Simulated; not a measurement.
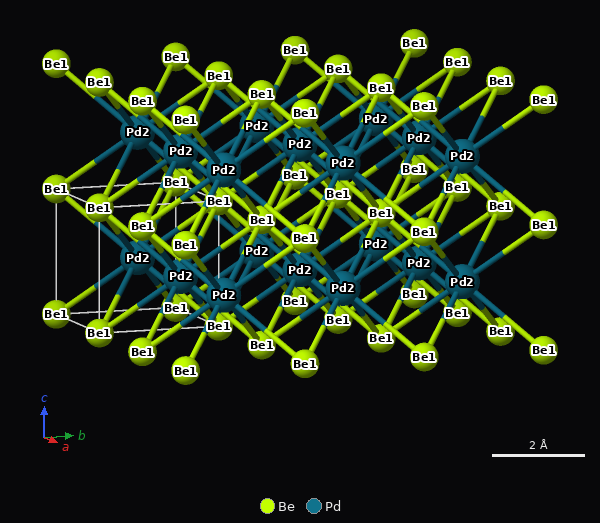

The structure as given in the input (ball-and-stick view of the cell of the calculation, repeated 3 × 3 × 2, seen slightly off an axis; atoms are numbered from 1 in the order of the input). An atom can appear more than once, as a periodic image.

## Two runs on BePd

System: BePd (Pm-3m, 2 atoms in the cell).
Method of run 1: DFT, LDA, all-electron LAPW, scalar-relativistic; levels and slopes on a fine mesh, independent-particle optical spectra, no spin polarisation.

The structure derives from an entry of the Crystallography Open Database. Text and figures count atoms from 1; the logs count them from 0 in places.

**Input, run 1**
```yaml
crystal:
  lattice:
    - [2.77283344168, 0.0, 0.0]
    - [0.0, 2.77283344168, 0.0]
    - [0.0, 0.0, 2.77283344168]
  atoms:
    - { symbol: Be, position: [0.0, 0.0, 0.0] }
    - { symbol: Pd, position: [0.5, 0.5, 0.5] }
kpoints:
  mp_grid: { grid: [14, 14, 14] }
scf:
  occupations: { method: fermi_dirac, width: 0.08 }
hamiltonian:
  xc: lda
  pseudopotentials: { kind: all_electron, lapw: { basis_error: 0.001 } }
output:
  forces: true
  stress: true
  eigenvalues: true
  eigenstates:
    nscf_kmesh: { grid: [20, 20, 20] }
    de_dk: true
    e_range: [-14, 14]
  optics:
    e_range: [0, 20]
    de: 0.2
    sigma: 0.1
    bands: { spectra_wanted_up_to: 20 }
    nscf_kmesh: { grid: [20, 20, 20] }
    drude_damping: 0.03
checkpoint:
  write: ck
  write_wavefunctions: false
```

Launched with:
```bash
dft run input.yaml --threads 1 --pin off --max-ram 3072MiB --backend cpu --events-out ev --progress --plain --runs-dir out
```

Hardware: 1 thread of Arm Neoverse V2, 24 GiB of memory available, shared host.

**Output, shortened to warnings, some set-up lines, iterations and results (run 1)**
```
Basis set: ecut = 261.911878621935 eV, 203 PW (Γ), exchange–correlation at level 2
Symmetry: 48 space group operations
k-points: 120 of 2744
Initial density: superposition of atomic densities (chi_scale 0.1, normalization cell, long waves kept (reshape's long-wave potential 0.00 eV rms))
[...]
SCF iter   1: F=—  HF=-137580.493739 eV  |F-HF|=—  |Δ(HF+E_count)|=         —  Δρ=1.01e-1  dr2=2.88e0  ethr=8.98e-3  ⟨swp⟩=2.0  Hψ=15381  notcnv=0
SCF iter   2: F=—  HF=-137579.028484 eV  |F-HF|=—  |Δ(HF+E_count)|=    1.47e0  Δρ=3.50e-2  dr2=2.71e-1  ethr=8.47e-4  ⟨swp⟩=2.0  Hψ=11796  notcnv=0
SCF iter   3: F=—  HF=-137577.268424 eV  |F-HF|=—  |Δ(HF+E_count)|=    1.76e0  Δρ=6.71e-3  dr2=1.03e-2  ethr=8.46e-4  ⟨swp⟩=2.7  Hψ=6575  notcnv=0
SCF iter   4: F=—  HF=-137577.250650 eV  |F-HF|=—  |Δ(HF+E_count)|=         —  Δρ=2.40e-3  dr2=1.06e-3  ethr=3.23e-5  ⟨swp⟩=2.0  Hψ=6657  notcnv=0
SCF iter   5: F=—  HF=-137577.249971 eV  |F-HF|=—  |Δ(HF+E_count)|=   6.80e-4  Δρ=6.94e-4  dr2=1.49e-4  ethr=3.32e-6  ⟨swp⟩=2.0  Hψ=6637  notcnv=0
SCF iter   6: F=—  HF=-137577.249884 eV  |F-HF|=—  |Δ(HF+E_count)|=   8.64e-5  Δρ=2.19e-4  dr2=1.52e-5  ethr=4.66e-7  ⟨swp⟩=2.0  Hψ=6634  notcnv=0
SCF iter   7: F=—  HF=-137577.249877 eV  |F-HF|=—  |Δ(HF+E_count)|=   6.89e-6  Δρ=1.44e-5  dr2=6.14e-8  ethr=4.75e-8  ⟨swp⟩=2.1  Hψ=6656  notcnv=0
SCF iter   8: F=—  HF=-137577.249877 eV  |F-HF|=—  |Δ(HF+E_count)|=   4.67e-8  Δρ=1.65e-6  dr2=7.85e-10  ethr=1.92e-10  ⟨swp⟩=2.7  Hψ=6810  notcnv=0
SCF iter   9: F=-137577.249877 eV  HF=-137577.249877 eV  |F-HF|=0.00e0  |Δ(HF+E_count)|=  4.37e-10  Δρ=1.22e-7  dr2=4.05e-12  ethr=4.16e-12 (applied; sched 2.45e-12)  …
SCF 1 converged in 9 iterations: F = -137577.249877 eV  dr2 = 4.05e-12
NSCF: frozen V_eff on 286 k-points
NSCF: frozen V_eff on 286 k-points
SCF converged after 9 iterations
Free energy (F): -137577.249877 eV
Harris-Foulkes:  -137577.249877 eV  (|F-HF|=0.00e0)
Internal energy: -137577.234732 eV  (E = F + TS)
E sigma→0 (E₀):  -137577.242305 eV
Entropy (-TS):   -0.015145 eV (-7.573 meV/atom)
Fermi energy:    18.942921 eV
--- Per-component energies (eV) ---
  E_band       = -3382.976453
  E_kinetic    = 143518.294271
  E_xc         = -3868.163804
  E_electrostatic = -277227.365199  (all electrons and nuclei)
  E_smearing   = -0.015145  (= −TS)
  E_closure    = 0.000000  (closes the sum)
  E_atoms      = -137566.673508  (free atoms, spherical and without spin; not in F)
  Σ components = -137577.249877   (vs F -137577.249877, Δ=0.00e0)
  Basis errors (estimates in eV, not in F): energy 1.6e-4 per atom: plane waves 1.1e-4 (8.1e-5 summed), levels above the bands 1.2e-40, relativity 3.5e-9, radial functions 4.6e-5, core shells 4.4e-8; eigenvalues (radial functions only) 5.4e-6; not estimated: angular momenta, meshes, grids; target …
--- Forces (eV/Å), atoms counted from 1 ---
  atom   1  Be    -0.00000000     0.00000000    -0.00000000
  atom   2  Pd     0.00000000    -0.00000000    -0.00000000
  max |Σ_I F_I| component: 1.89e-31 eV/Å
--- Stress (GPa, compression-positive) ---
       -0.040971       0.000000      -0.000000
        0.000000      -0.040971       0.000000
       -0.000000       0.000000      -0.040971
  P = ⅓ Tr σ = -0.0410 GPa (-0.410 kbar)
--- Fermi surface from the table of eigenstates, both spin states counted (twice the sheets' area in a run without spin) ---
  How far the three rows differ hints at the mesh's error and does not bound it.
  reading                E - E_F (eV)   area (Å⁻²)  resistivity times mean free path along x, y, z (Ω·m²), under one mean free path over the surface
  by tetrahedra                0.0509       40.826  7.4882e-16  7.4882e-16  7.4882e-16
  by the states' slopes        0.0067       37.609  8.1287e-16  8.1287e-16  8.1287e-16
  on every second point        0.1209       36.279  8.4267e-16  8.4267e-16  8.4267e-16
```

For run 2 the input was changed thus:
```diff
-  occupations: { method: fermi_dirac, width: 0.08 }
+  occupations: { method: tetrahedron_uncorrected }
```

Predict how the results change.

The energy of run 2 (smearing taken to zero) is 20.2 meV per atom higher, which measures how much it depends on this numerical setting.

**Output, shortened to warnings, some set-up lines, iterations and results (run 2)**
```
Basis set: ecut = 261.911878621935 eV, 203 PW (Γ), exchange–correlation at level 2
Symmetry: 48 space group operations
k-points: 120 of 2744
Initial density: superposition of atomic densities (chi_scale 0.1, normalization cell, long waves kept (reshape's long-wave potential 0.00 eV rms))
[...]
SCF iter   1: F=—  HF=-137580.468974 eV  |F-HF|=—  |Δ(HF+E_count)|=         —  Δρ=1.01e-1  dr2=2.89e0  ethr=9.01e-3  ⟨swp⟩=2.0  Hψ=15381  notcnv=0
SCF iter   2: F=—  HF=-137578.971683 eV  |F-HF|=—  |Δ(HF+E_count)|=    1.50e0  Δρ=3.45e-2  dr2=2.62e-1  ethr=8.20e-4  ⟨swp⟩=2.0  Hψ=12157  notcnv=0
SCF iter   3: F=—  HF=-137577.220594 eV  |F-HF|=—  |Δ(HF+E_count)|=    1.75e0  Δρ=6.74e-3  dr2=1.05e-2  ethr=8.18e-4  ⟨swp⟩=3.0  Hψ=6867  notcnv=0
SCF iter   4: F=—  HF=-137577.202610 eV  |F-HF|=—  |Δ(HF+E_count)|=         —  Δρ=2.41e-3  dr2=1.09e-3  ethr=3.28e-5  ⟨swp⟩=2.1  Hψ=7090  notcnv=0
SCF iter   5: F=—  HF=-137577.201932 eV  |F-HF|=—  |Δ(HF+E_count)|=   6.78e-4  Δρ=7.03e-4  dr2=1.53e-4  ethr=3.39e-6  ⟨swp⟩=3.0  Hψ=7352  notcnv=0
SCF iter   6: F=—  HF=-137577.201842 eV  |F-HF|=—  |Δ(HF+E_count)|=   8.97e-5  Δρ=2.19e-4  dr2=1.52e-5  ethr=4.79e-7  ⟨swp⟩=2.8  Hψ=7236  notcnv=0
SCF iter   7: F=—  HF=-137577.201835 eV  |F-HF|=—  |Δ(HF+E_count)|=   6.87e-6  Δρ=1.23e-5  dr2=4.40e-8  ethr=4.73e-8  ⟨swp⟩=3.0  Hψ=7460  notcnv=0
SCF iter   8: F=—  HF=-137577.201835 eV  |F-HF|=—  |Δ(HF+E_count)|=   3.38e-8  Δρ=1.38e-6  dr2=5.34e-10  ethr=1.38e-10  ⟨swp⟩=3.0  Hψ=7656  notcnv=0
SCF iter   9: F=-137577.201835 eV  HF=-137577.201835 eV  |F-HF|=0.00e0  |Δ(HF+E_count)|=  2.91e-10  Δρ=1.23e-7  dr2=4.33e-12  ethr=4.36e-12 (applied; sched 1.67e-12)  …
SCF 1 converged in 9 iterations: F = -137577.201835 eV  dr2 = 4.33e-12
NSCF: frozen V_eff on 286 k-points
NSCF: frozen V_eff on 286 k-points
SCF converged after 9 iterations
Free energy (F): -137577.201835 eV
Harris-Foulkes:  -137577.201835 eV  (|F-HF|=0.00e0)
Internal energy: -137577.201819 eV  (E = F + TS)
E sigma→0 (E₀):  -137577.201835 eV
Entropy (-TS):   -0.000017 eV (-0.008 meV/atom)
Fermi energy:    19.009454 eV
--- Per-component energies (eV) ---
  E_band       = -3383.289735
  E_kinetic    = 143518.279358
  E_xc         = -3868.143974
  E_electrostatic = -277227.337202  (all electrons and nuclei)
  E_smearing   = -0.000017  (= −TS)
  E_closure    = 0.000000  (closes the sum)
  E_atoms      = -137566.673508  (free atoms, spherical and without spin; not in F)
  Σ components = -137577.201835   (vs F -137577.201835, Δ=0.00e0)
  Basis errors (estimates in eV, not in F): energy 1.5e-4 per atom: plane waves 1.1e-4 (8.1e-5 summed), levels above the bands 0.0e0, relativity 3.3e-9, radial functions 3.5e-5, core shells 4.4e-8; eigenvalues (radial functions only) 5.4e-6; not estimated: angular momenta, meshes, grids; target …
--- Forces (eV/Å), atoms counted from 1 ---
  atom   1  Be    -0.00000000    -0.00000000    -0.00000000
  atom   2  Pd     0.00000000     0.00000000    -0.00000000
  max |Σ_I F_I| component: 1.89e-31 eV/Å
--- Stress (GPa, compression-positive) ---
        0.002437       0.000000       0.000000
        0.000000       0.002437       0.000000
        0.000000       0.000000       0.002437
  P = ⅓ Tr σ = 0.0024 GPa (0.024 kbar)
--- Fermi surface from the table of eigenstates, both spin states counted (twice the sheets' area in a run without spin) ---
  How far the three rows differ hints at the mesh's error and does not bound it.
  reading                E - E_F (eV)   area (Å⁻²)  resistivity times mean free path along x, y, z (Ω·m²), under one mean free path over the surface
  by tetrahedra               -0.0235       40.892  7.4761e-16  7.4761e-16  7.4761e-16
  by the states' slopes       -0.0686       37.826  8.0822e-16  8.0822e-16  8.0822e-16
  on every second point        0.0467       36.437  8.3902e-16  8.3902e-16  8.3902e-16
```

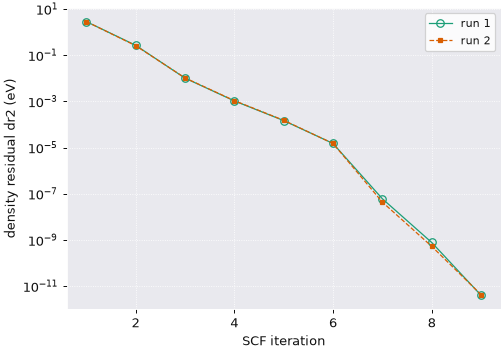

Convergence of the two runs: density residual dr2 against the SCF iteration. Run 1 takes 9 iterations in all, and run 2 takes 9.

**The two runs side by side**

```csv
quantity,run 1,run 2
outcome,converged,converged
free energy per atom (eV),−68788.6249,−68788.6009
"energy per atom, smearing taken to zero (eV)",−68788.6212,−68788.6009
pressure (GPa),−0.04,0.00
largest force (eV/Å),0.000,0.000
irreducible k-points,120,120
plane waves at Γ,203,203
wall time (shared host),94 s,94 s
```

For both runs: Warnings: the optical spectrum is taken on partly filled bands.
